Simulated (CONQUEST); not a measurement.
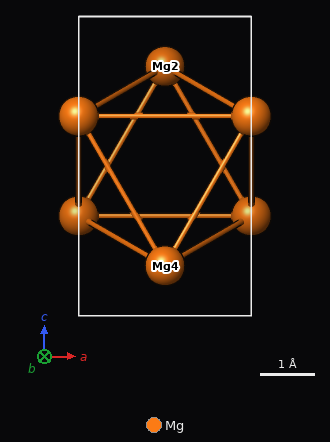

*The structure as given in the input (ball-and-stick view of the cell of the calculation, along the b axis; atoms are numbered from 1 in the order of the input).*

## Run report: Mg, geometry relaxation

System: Mg (P6₃/mmc, 4 atoms in the cell).
Method: Kohn-Sham DFT of a periodic cell, PBEsol, PseudoDojo NC PBEsol, no spin polarisation (CONQUEST 1.3).

The structure derives from an entry of the Crystallography Open Database.

## The input
```
IO.Title Mg
IO.Coordinates coords.dat
IO.FractionalAtomicCoords T
IO.Iprint 2
IO.Iprint_init 1
General.NumberOfSpecies 1
General.PseudopotentialType hamann
AtomMove.TypeOfRun cg
AtomMove.FullStress T
Grid.GridCutoff 80
DM.SolutionMethod diagon
Diag.MPMesh T
Diag.GammaCentred T
Diag.MPMeshX 5
Diag.MPMeshY 3
Diag.MPMeshZ 3
Diag.kT 0.00183747
minE.SCTolerance 1e-6
Diag.SmearingType 1
Diag.MPOrder 2
SC.MaxIters 100
IO.AtomChargeOutput T
AtomMove.NumSteps 30
AtomMove.WriteExtXYZ T
AtomMove.OutputFreq 1
AtomMove.WriteXSF F
AtomMove.MaxForceTol 1e-3
AtomMove.CGLineMin safe
IO.DumpChargeDensity T
IO.DumpTotPot T
%block ChemicalSpeciesLabel
1 24.310 Mg
%endblock
```

Launched with:
```bash
Conquest
```

## Log
```
Simulation cell dimensions:     6.0647 a0 x     9.8460 a0 x    10.5044 a0

      Atomic coordinates (a0)
         Atom         X         Y         Z  Species
            1    0.0000    7.3845    3.5015        1
            2    3.0323    7.3845    8.7536        1
            3    0.0000    2.4615    7.0029        1
            4    3.0323    2.4615    1.7507        1

         Monkhorst-Pack mesh:   5 x   3 x   3 gamma-centred
        This calculation includes non-local pseudopotentials,
         with a maximum core radius of      9.03060065

    Job title: Mg
    Job to be run: CG atomic relaxation

    Ground state search:
      Support functions represented with PAO basis
      1:1 PAO to SF mapping
      Non-spin-polarised electrons
      Solving for the K matrix using diagonalisation
      Using order  2 Methfessel-Paxton smearing

    Integration grid size:     32 x   40 x   48

    Integration grid spacing:  0.190 a0 x 0.246 a0 x 0.219 a0

    Number of species:  1
    --------------------------------------------------------
    |   #  mass (au)  Charge (e)  SF Rad (a0)  NSF  Label  |
    --------------------------------------------------------
    |   1     24.310      10.000        9.354    9  Mg     |
    --------------------------------------------------------
          SCF tolerance:                 0.00000100
          SCF iterations:               100

    LibXC version:  6. 2. 2
    Using the GGA functional Perdew, Burke & Ernzerhof SOL
    Using the GGA functional Perdew, Burke & Ernzerhof SOL

           radial cut-off to be used is taken to be max PAO cut-off radius for this species:    9.030601

           greatest ang. mom. for making density from PAOs:  1
    Minimum blocs/proc is      960. Maximum blocs/proc is      960
    set_atom_dens: In set_atomic_density, electrons :      40.000000000000
 matrix_size & matrix_size_padH =           36          36

    Screened ion int: energy:    -180.266520182869 Ha

    cg_run: starting relaxation with safemin line minimisation
    cg_run: Tolerance:   0.0010 Ha/a0 Maximum steps:   30
      PulayMixSC: Starting Pulay mixing, A_up =  0.500 A_dn =  0.500
      PulayMixSC: Spin non-polarised calculation.
          Harris-Foulkes Energy            :      -237.170121033164321 Ha
          Free Energy (E-TS)               :      -237.170134864306590 Ha
      PulayMixSC: Pulay iteration     1 residual:              0.12490E-02
          Harris-Foulkes Energy            :      -237.165310129163174 Ha
          Free Energy (E-TS)               :      -237.165315129042597 Ha
      PulayMixSC: Pulay iteration     2 residual:              0.55338E-03
          Harris-Foulkes Energy            :      -237.164187992519601 Ha
          Free Energy (E-TS)               :      -237.164196411811417 Ha
      PulayMixSC: Pulay iteration     3 residual:              0.69185E-04
          Harris-Foulkes Energy            :      -237.164186854934741 Ha
          Free Energy (E-TS)               :      -237.164195717871621 Ha
      PulayMixSC: Pulay iteration     4 residual:              0.22758E-05
          Harris-Foulkes Energy            :      -237.164186647542181 Ha
          Free Energy (E-TS)               :      -237.164195483742333 Ha
      PulayMixSC: Pulay iteration     5 residual:              0.23051E-06
      PulayMixSC: Reached SCF tolerance of  0.23051E-06 after      5 iterations
      | Number of electrons      =        40.000045
      | GS Energy with kT -> 0   =      -237.164193274692309 Ha
      | Free Energy as E-TS      =      -237.164195483742333 Ha
      |* Harris-Foulkes energy   =      -237.164186647542181 Ha
      |* DFT total energy        =      -237.164186647360708 Ha

      force: Forces on atoms (Ha/a0)
      force:  Atom   X              Y              Z
      force:     1  -0.0000000000  -0.0000000000  -0.0000938475
      force:     2  -0.0000000000   0.0000000000  -0.0000938475
      force:     3  -0.0000000000  -0.0000000000   0.0000938475
      force:     4  -0.0000000000  -0.0000000000   0.0000938475

      force: Maximum force :        0.00009385(Ha/a0) on atom         1 in z direction
      force: Force Residual:        0.00009385 Ha/a0
      force: Total stress:          0.48899045     0.00000000     0.00000000 GPa
                            -0.00000000    -1.78947801     0.00000000
                             0.00000000     0.00000000     3.39367676
      force: Average pressure:     -0.69772973 GPa

      get_E_and_F: Change in energy during last step of electronic optimisation:  0.20739E-06

    GeomOpt - Iter:    0 MaxF:   0.00009385 Ha/a0 E:    -237.16418665 Ha dE:     0.00000000 Ha

    GeomOpt converged in **** iterations
    cg_run: maximum force below threshold:      0.00009 Ha/a0

    BIBLIOGRAPHY: Please consider citing the following references in the conquest.bib file

    CONQUEST:         Bowler2002pt, Miyazaki2004, Nakata2020
    Basis:            Bowler2019
    DM:               Bowler:2006xr
    Pseudopotentials: Hamann2013, Bowler2019
    XC references from LibXC:
```

## File coords.dat
```
    6.0646980518     0.0000000000     0.0000000000
    0.0000000000     9.8460400271     0.0000000000
    0.0000000000     0.0000000000    10.5043651587
4
  0.0000000000   0.7500000000   0.3333333330 1 T T T
  0.5000000000   0.7500000000   0.8333333330 1 T T T
  0.0000000000   0.2500000000   0.6666666670 1 T T T
  0.5000000000   0.2500000000   0.1666666670 1 T T T
```

## File coord_next.dat
```
      6.06469805179999977      0.00000000000000000      0.00000000000000000
      0.00000000000000000      9.84604002710000081      0.00000000000000000
      0.00000000000000000      0.00000000000000000     10.50436515870000065
       4
      0.00000000000000000      0.75000000000000000      0.33333333300000001     1  T  T  T
      0.50000000000000000      0.75000000000000000      0.83333333300000001     1  T  T  T
      0.00000000000000000      0.25000000000000000      0.66666666699999999     1  T  T  T
      0.50000000000000000      0.25000000000000000      0.16666666699999999     1  T  T  T
```

## Results in brief

```json
{"quantity": "outcome", "value": "converged"}
{"quantity": "space group (tolerance 0.01 Å)", "value": "P6₃/mmc (194)"}
{"quantity": "electrons treated", "value": "40"}
{"quantity": "free energy", "value": "−6453.5665 eV"}
{"quantity": "Fermi energy", "value": "−4.337 eV"}
{"quantity": "gap on the k-point mesh", "value": "none (metallic)"}
{"quantity": "pressure", "value": "−0.70 GPa"}
{"quantity": "final volume", "value": "92.95 Å³"}
{"quantity": "largest force (length of the vector)", "value": "0.005 eV/Å"}
{"quantity": "hardware", "value": "1 thread of Intel Xeon @ 2.50GHz (Skylake/Cascade Lake), 192 GiB of memory available, shared host"}
{"quantity": "wall time", "value": "30 s"}
{"quantity": "peak memory", "value": "0.48 GiB"}
```
